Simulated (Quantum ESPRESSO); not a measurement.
Run report: Be, geometry relaxation

Be (P-1, 2 atoms in the cell), computed with Kohn-Sham DFT of a periodic cell, PBE with D3, GBRV 1.5 PBEsol, no spin polarisation (Quantum ESPRESSO 7.5).

The structure derives from an entry of the Crystallography Open Database.

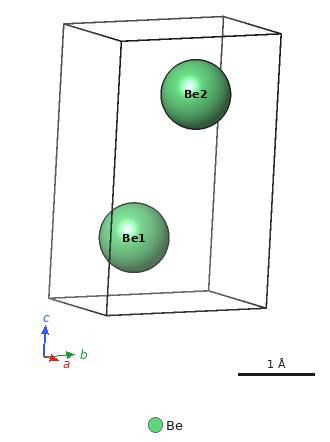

**Figure 1.** The starting structure (ball-and-stick view of the cell of the calculation, set on other vectors, seen slightly off an axis; atoms are numbered from 1 in the order of the input). An atom can appear more than once, as a periodic image.

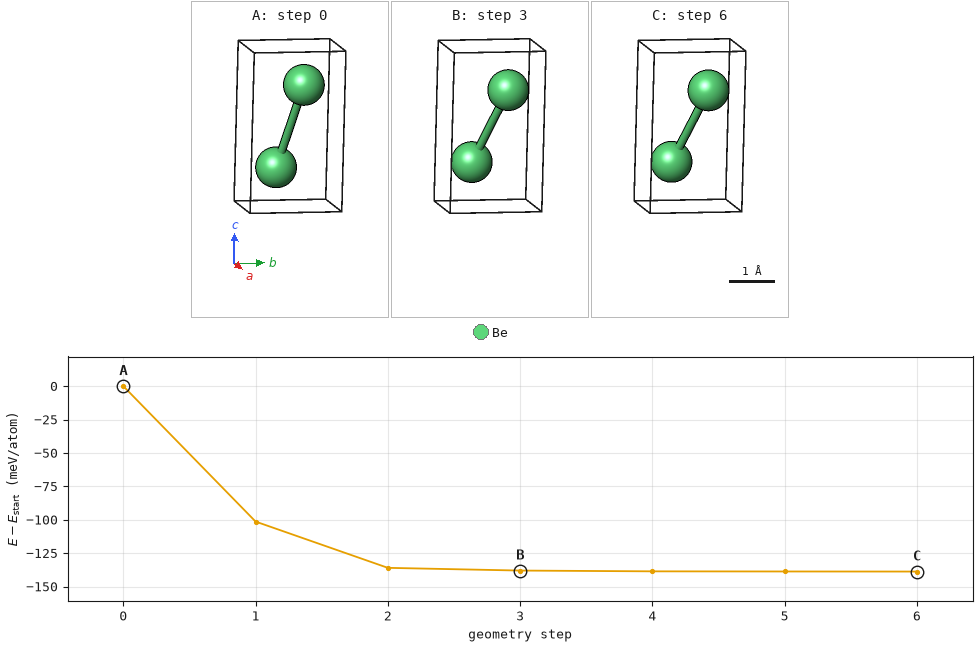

**Figure 2.** Frames of the relaxation (ball-and-stick view of the cell of the calculation, set on other vectors, seen slightly off an axis) above the curves, on which the letters mark them (steps are counted from 0).

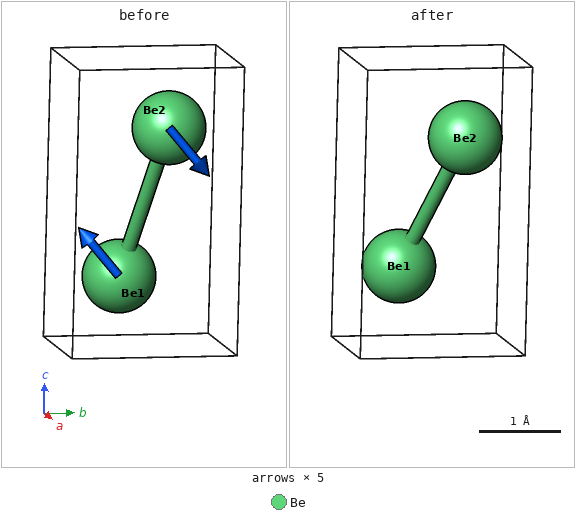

**Figure 3.** Before (left) and after (right) the relaxation, at one scale (ball-and-stick view of the cell of the calculation, set on other vectors, seen slightly off an axis). The blue arrows give the displacements, magnified 5 times. The largest moves, 0.16 Å, are those of Be1 and Be2. The cell doesn't change. Among the contacts that change: Be1–Be2 2.445 → 2.135 Å. The space group stays P-1 (No. 2). After 6 geometry steps the energy has fallen by 139 meV per atom. Largest force component: 1.7 eV/Å at the start, 0.011 eV/Å at the end. (Atoms are counted from 1 in the order of the input.)

These pictures come from the run below.

**The input**
```python
import numpy as np
from ase.calculators.espresso import Espresso, EspressoProfile
from ase.io import read

atoms = read('POSCAR')

input_data = {
    'control': {'calculation': 'scf', 'prefix': 'pwscf', 'outdir': './tmp', 'tprnfor': True, 'tstress': True, 'disk_io': 'low'},
    'system': {'ecutwfc': 36.0, 'ecutrho': 288.0, 'nbnd': 10, 'input_dft': 'pbe', 'occupations': 'smearing', 'smearing': 'fd', 'degauss': 0.01469973, 'vdw_corr': 'grimme-d3', 'dftd3_version': 3, 'tot_charge': -1.0},
    'electrons': {'conv_thr': 4e-10, 'electron_maxstep': 120, 'mixing_beta': 0.5},
}
pseudopotentials = {'Be': 'be_pbesol_v1.4.uspp.F.UPF'}
profile = EspressoProfile(command='pw.x', pseudo_dir='pseudo')
dft = Espresso(profile=profile, input_data=input_data, pseudopotentials=pseudopotentials, kpts=(10, 10, 5), koffset=(0, 0, 0))
atoms.calc = dft

from ase.optimize import BFGSLineSearch
done = BFGSLineSearch(atoms, trajectory='opt.traj').run(fmax=0.02, steps=30)
print('converged', done)
print(f'energy {atoms.get_potential_energy():.8f} eV')
print('forces (eV/A)')
print(np.round(atoms.get_forces(), 6))
print('stress (eV/A^3, Voigt)')
print(np.round(atoms.get_stress(), 8))
print(f'Fermi level {dft.get_fermi_level():.4f} eV')
```

**File POSCAR**
```
Be
1.0
    2.3020144400     -0.0338618300      0.0372610300
   -1.1803324200      1.7523161600      0.1219274200
    0.0583488300      0.2541569700      3.7428090800
Be
2
Direct
    0.3463426800      0.7336299900      0.2323509700
    0.6536573200      0.2663700100      0.7676490300
```

Run as:
```bash
OMP_NUM_THREADS=1 python run.py
```

**Log**
```
Step[ FC]          Energy          fmax
BFGSLineSearch:    0[  0]     -757.243165       2.1204
BFGSLineSearch:    1[  1]     -757.445876       0.9850
BFGSLineSearch:    2[  2]     -757.515135       0.1823
BFGSLineSearch:    3[  3]     -757.519206       0.0691
BFGSLineSearch:    4[  4]     -757.520363       0.0329
BFGSLineSearch:    5[  5]     -757.520570       0.0230
BFGSLineSearch:    6[  6]     -757.520692       0.0146
converged True
energy -757.52069172 eV
forces (eV/A)
[[-0.011131  0.008006  0.004889]
 [ 0.011131 -0.008006 -0.004889]]
stress (eV/A^3, Voigt)
[-0.79537332 -0.86762773 -0.8583525   0.03927052  0.00660798 -0.02791107]
Fermi level 10.8924 eV
```

**Trajectory as extended XYZ (Å, eV, eV/Å), 7 frames, from step=0 to step=6**
```
2
Lattice="2.3020 -0.0339 0.0373 -1.1803 1.7523 0.1219 0.0583 0.2542 3.7428" Properties=species:S:1:pos:R:3:forces:R:3 step=0 energy=-757.24316
Be   -0.0551    1.3329    0.9720   -0.0964  -1.3051   1.6684
Be    1.2351    0.6397    2.9300    0.0964   1.3051  -1.6684
2
Lattice="2.3020 -0.0339 0.0373 -1.1803 1.7523 0.1219 0.0583 0.2542 3.7428" Properties=species:S:1:pos:R:3:forces:R:3 step=1 energy=-757.44588
Be   -0.0642    1.2098    1.1294    0.5669   0.4383  -0.6758
Be    1.2442    0.7628    2.7726   -0.5669  -0.4383   0.6758
2
Lattice="2.3020 -0.0339 0.0373 -1.1803 1.7523 0.1219 0.0583 0.2542 3.7428" Properties=species:S:1:pos:R:3:forces:R:3 step=2 energy=-757.51513
Be   -0.0239    1.2349    1.0889    0.1449   0.0885  -0.0663
Be    1.2039    0.7377    2.8131   -0.1449  -0.0885   0.0663
2
Lattice="2.3020 -0.0339 0.0373 -1.1803 1.7523 0.1219 0.0583 0.2542 3.7428" Properties=species:S:1:pos:R:3:forces:R:3 step=3 energy=-757.51921
Be   -0.0086    1.2420    1.0859    0.0612   0.0257   0.0191
Be    1.1886    0.7306    2.8161   -0.0612  -0.0257  -0.0191
2
Lattice="2.3020 -0.0339 0.0373 -1.1803 1.7523 0.1219 0.0583 0.2542 3.7428" Properties=species:S:1:pos:R:3:forces:R:3 step=4 energy=-757.52036
Be    0.0040    1.2466    1.0891    0.0053   0.0089   0.0313
Be    1.1761    0.7260    2.8129   -0.0053  -0.0089  -0.0313
2
Lattice="2.3020 -0.0339 0.0373 -1.1803 1.7523 0.1219 0.0583 0.2542 3.7428" Properties=species:S:1:pos:R:3:forces:R:3 step=5 energy=-757.52057
Be    0.0077    1.2491    1.0926   -0.0095   0.0092   0.0188
Be    1.1723    0.7235    2.8093    0.0095  -0.0092  -0.0188
2
Lattice="2.3020 -0.0339 0.0373 -1.1803 1.7523 0.1219 0.0583 0.2542 3.7428" Properties=species:S:1:pos:R:3:forces:R:3 step=6 energy=-757.52069
Be    0.0084    1.2521    1.0961   -0.0111   0.0080   0.0049
Be    1.1716    0.7205    2.8059    0.0111  -0.0080  -0.0049
```

**Key numbers**

| quantity | value |
| --- | --- |
| outcome | converged |
| space group (tolerance 0.01 Å) | P-1 (2) |
| electrons treated | 9 |
| free energy | −757.5208 eV |
| Fermi energy | 10.892 eV |
| gap on the k-point mesh | none (metallic) |
| pressure | 134.66 GPa |
| final volume | 14.86 Å³ |
| largest force (length of the vector) at the end | 0.015 eV/Å |
| final cell | a = 2.303 Å, b = 2.116 Å, c = 3.752 Å, α = 83.98°, β = 88.24°, γ = 124.67° |
| hardware | 1 thread of Intel Xeon @ 2.50GHz (Skylake/Cascade Lake), 16 GiB of memory available, shared host |
| wall time | 1.9 min |
| peak memory | 0.08 GiB |

**Notes**

Settings chosen away from the usual ones: ecut_scale set to 0.8; tot_charge set to -1.0. The settings depart from the standard set-up of this series, which can bear on the numbers. Further notes kept with the run: potentials made for another functional. Points of doubt noted for this run: coarse mesh; potentials made for another functional. The cell is charged and computed with a neutralising background, so its energy and pressure depend on the cell and aren't those of a real crystal.
